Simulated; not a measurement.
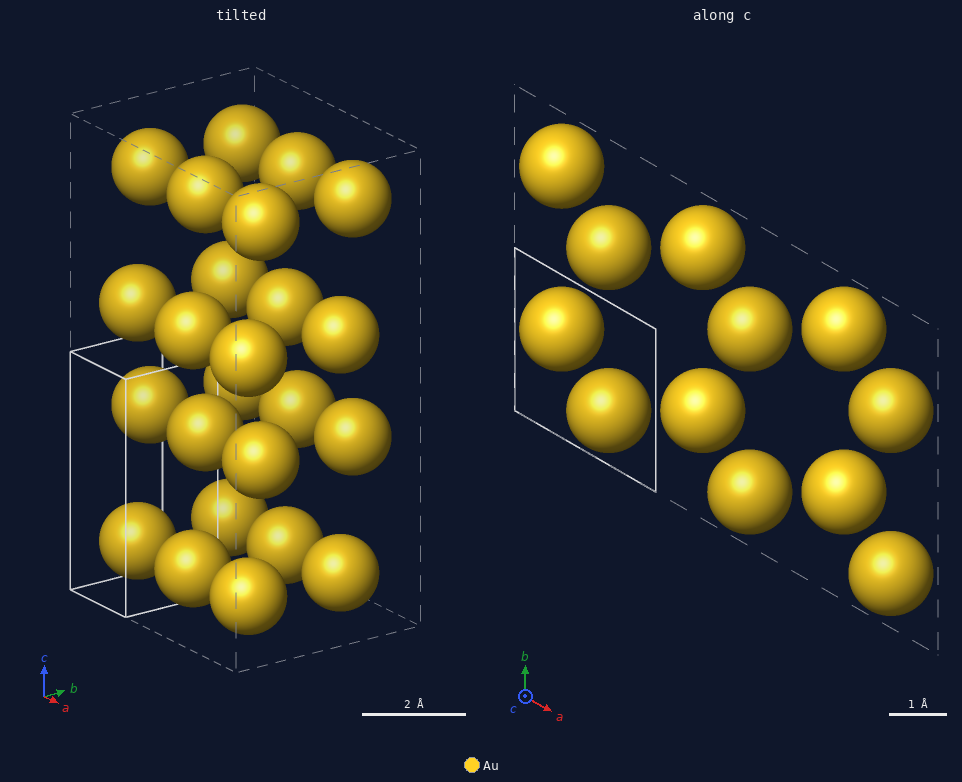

View slightly off an axis and along the c axis, drawn as a spheres-only model. A 3×2×2 array of cells is drawn; the conventional unit cell has the solid edges. Cell: a = 2.900 Å, b = 2.900 Å, c = 4.734 Å, α = 90.00°, β = 90.00°, γ = 120.00°.

The element is gold. Space group P6_3/mmc (No. 194), lattice primitive hexagonal. Among the common structure types it is hexagonal close-packed (Mg type). The cell holds two atoms. The coordination shell of Au holds twelve Au in an anticuboctahedral arrangement at about 2.9 Å.

Starting structure: a structure as deposited in the Crystallography Open Database. The cell was then strained or its atoms displaced on purpose. It went into a calculation with the program.

Timing: the r2SCAN single point behind this (2 atoms in its input) took 45 s (wall time) on one thread of Intel Xeon at 2.5 GHz (Skylake/Cascade Lake), with a peak memory of 0.53 GiB. The host was shared, so the time is rough. The program was a development build.
